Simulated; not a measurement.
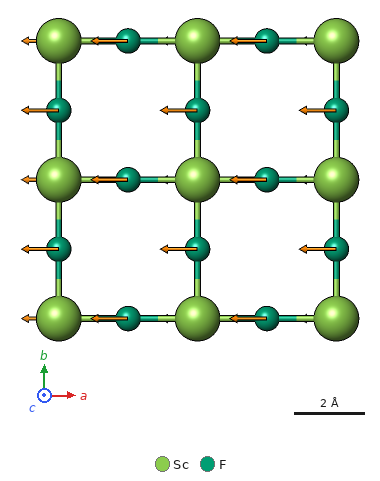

Crystalline ScF3 (Pm-3m): the whole F sublattice is shifted rigidly, towards the nearest copy of atom 1 (Sc) at 2.006 Å, all else fixed. The picture shows the reference cell. The orange arrows give the direction of positive displacement. The picture is a ball-and-stick view of the cell of the calculation, repeated 2 × 2 × 2 with one cell outlined, seen along the c axis.

These are results of an electronic-structure code, DFT LDA, scalar-relativistic, plane waves, PAW, not measurements. Settings: plane-wave cutoff 420 eV; k-point mesh 6 × 6 × 6; occupations gaussian; smearing width 0.05 eV; no spin polarisation. Energies (free energies at the smearing named) are counted from the cell as listed in its source, which wasn't relaxed.

```
Sc F
1.0
     4.01245    0.00000    0.00000
     0.00000    4.01245    0.00000
     0.00000    0.00000    4.01245
Sc F
1 3
Direct
  0.00000 0.00000 0.00000
  0.50000 0.00000 0.00000
  0.00000 0.50000 0.00000
  0.00000 0.00000 0.50000
```

> What energies does the calculation give (the displacement: −0.200, −0.150, −0.100, −0.050, 0.000, 0.025, 0.050, 0.075, 0.100, 0.125, 0.150, 0.175, 0.200 Å)?

| displacement (Å) | energy change (meV/cell) |
| --- | --- |
| −0.200 | 209.3 |
| −0.150 | 107.7 |
| −0.100 | 44.7 |
| −0.050 | 10.7 |
| 0.000 | 0.0 |
| 0.025 | 2.6 |
| 0.050 | 10.7 |
| 0.075 | 24.5 |
| 0.100 | 44.7 |
| 0.125 | 72.1 |
| 0.150 | 107.7 |
| 0.175 | 152.9 |
| 0.200 | 209.3 |

Points that are alike by symmetry were computed once.

The lowest computed point lies at the displacement 0.00 Å (0.0 meV/cell). At the ends of the scan the energy is 209.3 meV/cell (−0.20 Å) and 209.3 meV/cell (0.20 Å). A fit over the points gives a curvature at zero of about 8.6 eV/Å² per cell. The well is symmetric. At the highest point the shortest interatomic distance is 1.81 Å, against 2.01 Å in the reference. The distortion takes the space group from Pm-3m to P4mm.

The computed profile (hollow markers are points alike by symmetry):

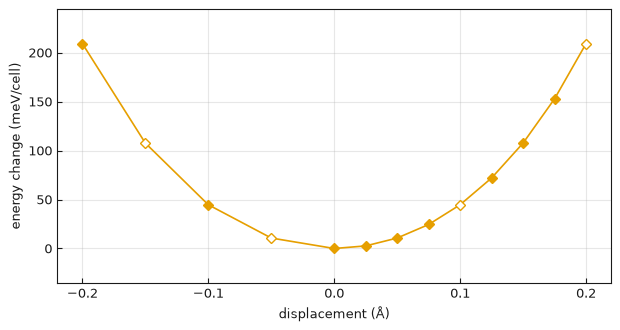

Time and hardware: 9 of the runs behind this (LDA single point; inputs of 4 atoms) took 1.6 to 8.8 s of wall time each (median 5.3 s), on one thread of Arm Neoverse V1 or Arm Neoverse V2. Launch command: `dft run input.yaml --threads 1 --pin off --max-ram 2560MiB --backend cpu --events-out ev --progress --plain --runs-dir out`. The hosts were shared, so the times are rough. The program was a development build.
